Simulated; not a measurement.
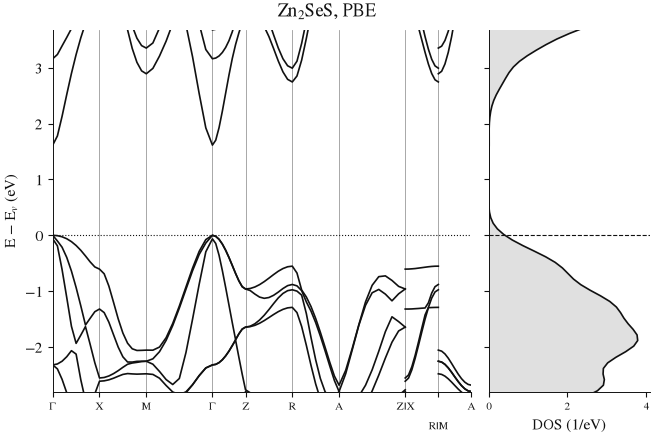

Write a caption that states what the plot shows.

Band structure and density of states of Zn2SeS, space group P-4m2 (No. 115), 4 atoms in the cell, relaxed with r2SCAN (a = 3.909 Å, c = 5.523 Å (tetragonal axes)). Method: PBE, built-in PAW set, no spin polarisation, no spin-orbit coupling, 6×6×6 k mesh, 420 eV cutoff, Fermi-Dirac smearing of 0.02 eV. Energies are counted from the top of the valence band. The DOS curve is built from the levels of the k mesh with Gaussians 0.55 eV wide, which also blur the band edges; ripples of that width can come from the mesh.

A semiconductor. The gap along this path is 1.61 eV and direct: both edges lie at Γ. Two bands meet at the valence-band top at Γ: it is doubly degenerate (spin aside). The next level lies only 0.06 eV lower. The direct gaps are 4.95 eV at M, 3.30 eV at R and 1.61 eV at Γ. Within the window shown, the tallest peak of the filled states lies 1.9 eV under the valence-band top, at about 3.8 states per eV and cell.

Spin-orbit coupling is left out, which matters for Se. LDA, GGA and most meta-GGA functionals understate gaps. The cell comes from a database of computed structures, and whether it is the stable form of this composition wasn't checked.

Time and hardware: the PBE band structure behind this (4 atoms in its input) took 20 s of wall time on 2 threads of Arm Neoverse N1. Command: `dft run input.yaml --threads 2 --pin off --max-ram 2211MiB --backend cpu --events-out ev --progress --plain --runs-dir out`. The host was shared, and the program was a development build.
